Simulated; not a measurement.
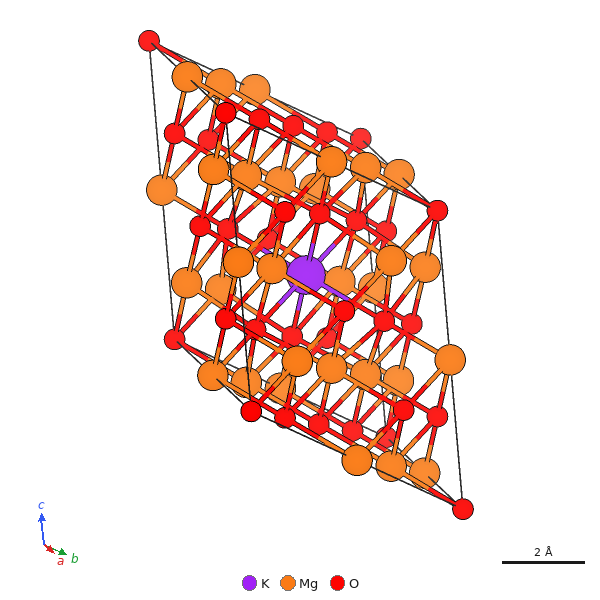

Figure: ball-and-stick view slightly off an axis. Atoms at the boundary of the supercell (the box) are drawn once for each face, edge or corner they touch. The host is MgO, in a cell of 32 sites, and the cell is neutral.

Question: What defect is present?

Answer: Potassium on a magnesium site (a substitutional impurity). It is bonded to six O in an octahedral arrangement at about 2.3 Å.

Computational set-up: DFT PBE, scalar-relativistic, plane waves, PAW, plane-wave cutoff 420 eV, k-grid 2×2×2, Gaussian smearing of 0.02 eV, collinear spins.

Question: Does a spin moment come with the defect?

Answer: Yes, a net moment of 1.0 μB per cell in this solution.

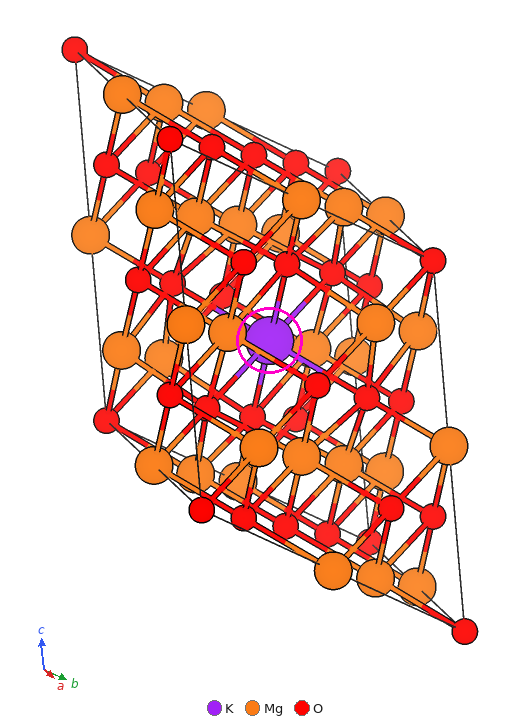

The same cell with a ring at the defect's site.

The atoms were relaxed in the host's cell with the program, DFT PBE, scalar-relativistic, plane waves, PAW.

Run time: the PBE relaxation behind this (32 atoms in its input) took 15 s (wall time) on 8 threads of Arm Neoverse V1, with a peak memory of 1.1 GiB. The machine was shared, and the program was a development build.
